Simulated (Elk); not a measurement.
## Energy of KCl along an even scaling of the cell

System: KCl (Fm-3m, 2 atoms in the cell).
Method: Kohn-Sham DFT of a periodic cell, LDA, APW+lo converged, no spin polarisation (Elk 11.2.3 (patched build)).

The 7 runs differ only in the geometry, by an even scaling of the cell at fixed fractional positions. The structure derives from an entry of the Crystallography Open Database.

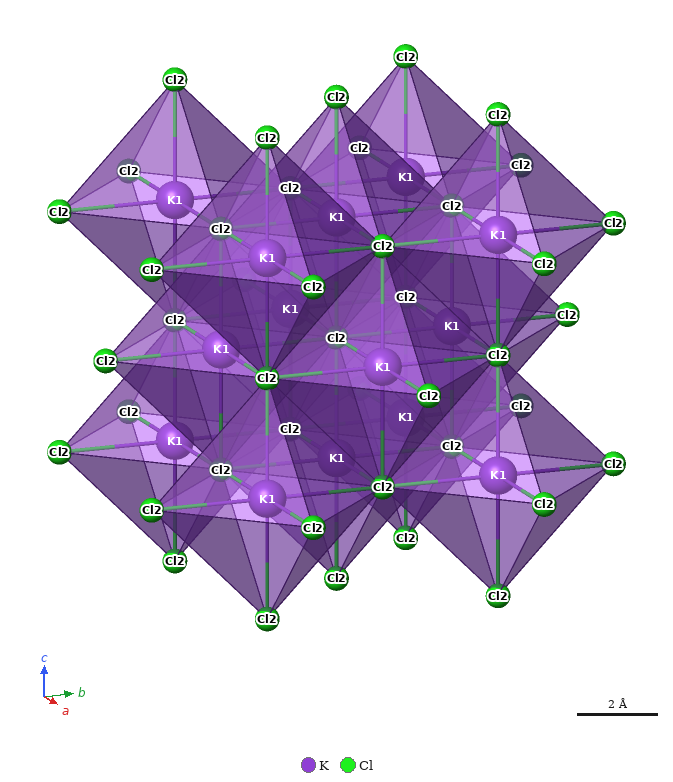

Figure 1. The structure of run 4 (polyhedral view of the cell 4 times as large as that of the calculation, set on its symmetry axes, seen slightly off an axis; polyhedra are completed across the faces of the cell; atoms are numbered from 1 in the order of the input). An atom can appear more than once, as a periodic image.

### Input (elk.in) of run 4
```
tasks
  0

xctype
  3

rgkmax
  10.0

gmaxvr
  20.0

lmaxapw
  10

lmaxo
  8

nrmtscf
  1.5

nxlo
  2

lorbcnd
  .true.

nempty
  8

epspot
  1e-06

epsengy
  1e-05

maxscl
  120

stype
  3

swidth
  0.001837466

tforce
  .true.

sppath
  './'

avec
  0.00000000000 5.94596655935 5.94596655935
  5.94596655935 0.00000000000 5.94596655935
  5.94596655935 5.94596655935 0.00000000000

atoms
  2
  'K.in'
  1
  0.0000000000 0.0000000000 0.0000000000   0.000 0.000 0.000
  'Cl.in'
  1
  0.5000000000 0.5000000000 0.5000000000   0.000 0.000 0.000

ngridk
  7 7 7
```

### Species file K.in of run 4
```
 'K'                                        : spsymb
 'potassium'                                : spname
  -19.0000                                  : spzn
   71271.84090                              : spmass
  0.458831E-06    2.4000    60.4167    500    : rminsp, rmt, rmaxsp, nrmt
   8                                        : nstsp
   1   0   1   2.00000  T                   : nsp, lsp, ksp, occsp, spcore
   2   0   1   2.00000  T
   2   1   1   2.00000  T
   2   1   2   4.00000  T
   3   0   1   2.00000  F
   3   1   1   2.00000  F
   3   1   2   4.00000  F
   4   0   1   1.00000  F
   1                                        : apword
    0.1500   0  F                           : apwe0, apwdm, apwve
   0                                        : nlx
  5    : nlorb
   0   2                                    : lorbl, lorbord
    0.1500   0  F                           : lorbe0, lorbdm, lorbve
    0.1500   1  F
   1   2                                    : lorbl, lorbord
    0.1500   0  F                           : lorbe0, lorbdm, lorbve
    0.1500   1  F
   0   2                                    : lorbl, lorbord
    0.1500   0  F                           : lorbe0, lorbdm, lorbve
   -1.2928   0  T
   1   2                                    : lorbl, lorbord
    0.1500   0  F                           : lorbe0, lorbdm, lorbve
   -0.6889   0  T
   2   2
    0.3000   0  F
    0.3000   1  F
```

### Species file Cl.in of run 4
```
 'Cl'                                       : spsymb
 'chlorine'                                 : spname
  -17.0000                                  : spzn
   64626.86550                              : spmass
  0.485071E-06    2.2000    34.3879    400    : rminsp, rmt, rmaxsp, nrmt
   7                                        : nstsp
   1   0   1   2.00000  T                   : nsp, lsp, ksp, occsp, spcore
   2   0   1   2.00000  T
   2   1   1   2.00000  T
   2   1   2   4.00000  T
   3   0   1   2.00000  F
   3   1   1   2.00000  F
   3   1   2   3.00000  F
   1                                        : apword
    0.1500   0  F                           : apwe0, apwdm, apwve
   0                                        : nlx
  4    : nlorb
   0   2                                    : lorbl, lorbord
    0.1500   0  F                           : lorbe0, lorbdm, lorbve
    0.1500   1  F
   1   2                                    : lorbl, lorbord
    0.1500   0  F                           : lorbe0, lorbdm, lorbve
    0.1500   1  F
   0   2                                    : lorbl, lorbord
    0.1500   0  F                           : lorbe0, lorbdm, lorbve
   -0.7601   0  T
   2   2
    0.3000   0  F
    0.3000   1  F
```

Command:
```bash
OMP_NUM_THREADS=2 elk
```

Lattice vectors (Å) and fractional positions of run 4:
```
   0.000000    3.146470    3.146470
   3.146470    0.000000    3.146470
   3.146470    3.146470    0.000000
K   0.000000  0.000000  0.000000
Cl  0.500000  0.500000  0.500000
```

Run 2 differs from it as follows:
```diff
-  0.00000000000 5.94596655935 5.94596655935
-  5.94596655935 0.00000000000 5.94596655935
-  5.94596655935 5.94596655935 0.00000000000
+  0.00000000000 5.86560580888 5.86560580888
+  5.86560580888 0.00000000000 5.86560580888
+  5.86560580888 5.86560580888 0.00000000000
```

### Results, with one run withheld

```csv
run,volume per atom (Å³),"free energy per atom, from the lowest run given (meV)",gap on the mesh (eV)
1,29.282,0.00,4.95
2,29.905,?,?
3,30.528,10.24,4.81
4,31.151,17.29,4.74
5,31.774,25.42,4.68
6,32.397,34.47,4.62
7,33.020,44.33,4.56
```

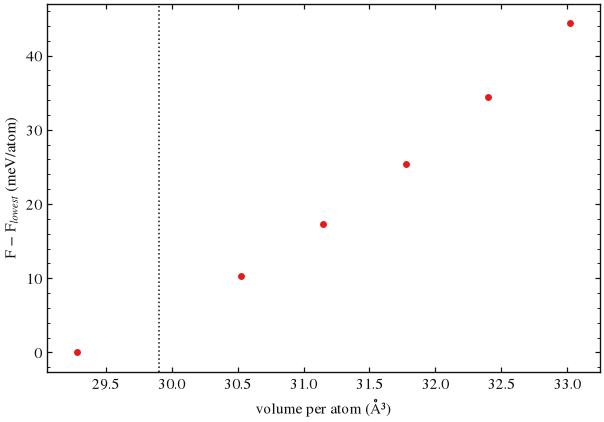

Figure 2. Free energy per atom of the runs given; the dotted line marks run 2.

What should run 2 give?

A cubic polynomial in V^(−2/3) (the Birch–Murnaghan form), fitted to the 6 runs given, misses them by under 0.01 meV per atom. With x = V^(−2/3) − 0.10065 Å⁻², it reads F = 19.359 − 5913.5 x + 3.6225e+05 x² + 2.1019e+06 x³ (meV per atom). At run 2 it gives 4.41 meV per atom, and the run itself gives 4.41. The fit has no minimum inside this range. The gap on the mesh goes, without turning, from 4.95 eV in run 1 to 4.56 eV in run 7; run 2 has 4.88 eV. These are gaps of this functional on this mesh, which can miss the band edges; they aren't the measured gap.

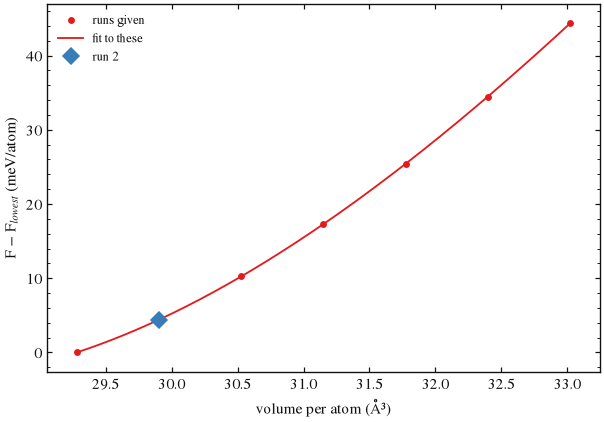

Figure 3. The fit and the withheld run.

### End of the output (run 2)
```
[...]



Charges :
 core                        :    20.00000000
 valence                     :    16.00000000
 interstitial                :    2.760292540
 muffin-tins (core leakage)
  species : 1 (K)
   atom 1                    :    17.58818038     ( -0.6267810129E-06)
  species : 2 (Cl)
   atom 1                    :    15.65152708     (  0.1413063317E-04)
 total in muffin-tins        :    33.23970746
 total calculated charge     :    35.99997964
 total charge                :    36.00000000
 error                       :   0.2036231439E-04

┌──────────────────────────────┐
│ Self-consistent loop stopped │
└──────────────────────────────┘

Wrote STATE.OUT

Forces :
 species :    1 (K)
  atom :    1
   Hellmann-Feynman          :     0.00000000   -0.00000000    0.00000000
   IBS                       :    -0.00000000    0.00000000   -0.00000000
   total force               :    -0.00000000    0.00000000    0.00000000
   total magnitude           :     0.00000000
 species :    2 (Cl)
  atom :    1
   Hellmann-Feynman          :     0.00000000   -0.00000000   -0.00000000
   IBS                       :    -0.00000000    0.00000000    0.00000000
   total force               :     0.00000000   -0.00000000    0.00000000
   total magnitude           :     0.00000000
```

Time and hardware: 7 timed runs behind this (LDA equation of state; inputs of 2 atoms) took 36 to 42 s of wall time each (median 38 s), on 2 threads of Arm Neoverse V2. The hosts were shared with other jobs, which can slow a run.
